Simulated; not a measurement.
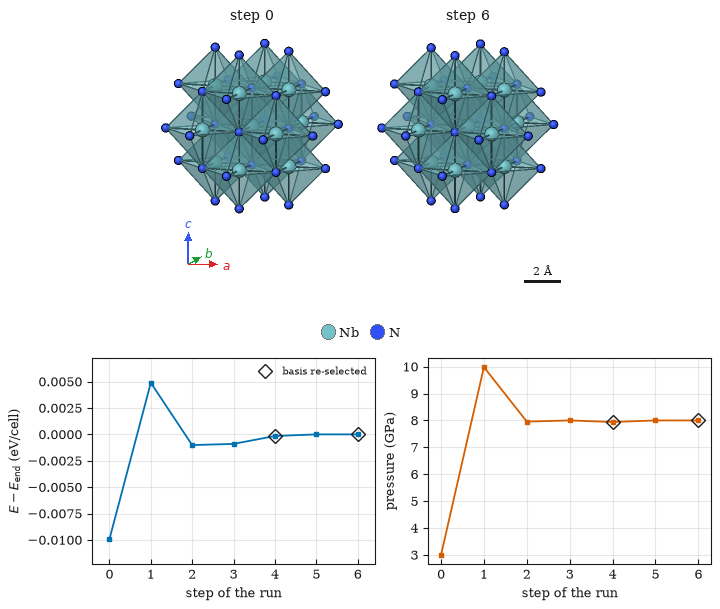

First and last geometry of a relaxation of a crystal of NbN (set up in Fm-3m), with the history of the run. Style: polyhedral. Shown: the conventional cell (4 times the calculation's cell), slightly off an axis. Lengths and directions refer to the drawn axes.

Case: relaxed at 8 GPa.

The calculation used DFT PBEsol, scalar-relativistic, plane waves, PAW.

Input
```yaml
crystal:
  lattice:
    - [0.0, 2.1844259872, 2.1844259872]
    - [2.1844259872, 0.0, 2.1844259872]
    - [2.1844259872, 2.1844259872, 0.0]
  atoms:
    - { symbol: Nb, position: [0.5, 0.5, 0.5] }
    - { symbol: "N", position: [0.0, 0.0, 0.0] }
basis:
  ecutwfc: 420
kpoints:
  mp_grid: { grid: [16, 16, 16] }
hamiltonian:
  xc: pbesol
scf:
  occupations: { method: fermi_dirac, width: 0.15 }
output:
  forces: true
  stress: true
  eigenvalues: true
relax:
  adjacent_minimum: "off"
  f_tol: 0.001
  max_steps: 60
  cell: { stress_tol: 0.02, p_target: 8.0 }
```

Command:
```bash
dft run input.yaml --threads 1 --pin off --max-ram 3072MiB --backend cpu --events-out ev --progress --plain --runs-dir out
```

Question: Did the run converge, and what did it change?

Answer: It converged. After 4 accepted moves (6 points after the start) the energy has risen by 9.9 meV per cell of the calculation. With the target pressure of 8 GPa, the enthalpy E + pV changes by −4.6 meV per cell of the calculation. All forces vanish by symmetry, so only the cell relaxes. Pressure: 3.00 GPa at the start and 8.00 GPa at the end. At 2 points the geometry stayed and the basis and grid were re-selected for the new cell (energy shift of 0.7 meV per cell of the calculation at most each time). No atom moves by more than 0.005 Å relative to the cell. The drawn cell changes as follows: a = b = c 4.369 → 4.348 Å (−0.5 %); the volume changes by −1.4 %. Near-neighbour distances that change, for instance: Nb1–Nb1 3.089 → 3.075 Å, Nb1–N2 2.184 → 2.174 Å. The space group stays Fm-3m (No. 225).

| step | E − E(0), meV/atom | pressure, GPa | volume, Å³/atom | note |
| --- | --- | --- | --- | --- |
| 0 | 0.00 | 3.00 | 10.423 |  |
| 1 | 7.41 | 9.98 | 10.225 |  |
| 2 | 4.46 | 7.96 | 10.281 |  |
| 3 | 4.52 | 8.00 | 10.279 |  |
| 4 | 4.89 | 7.94 | 10.279 | same geometry, new basis |
| 5 | 4.97 | 8.00 | 10.278 |  |
| 6 | 4.97 | 8.00 | 10.278 | same geometry, new basis |

The PBEsol cell relaxation behind this (2 atoms in its input) took 21 s of wall time on one thread of AMD EPYC 7R43 (Zen 3), with a peak memory of 0.42 GiB. The host was shared, and the program was a development build.
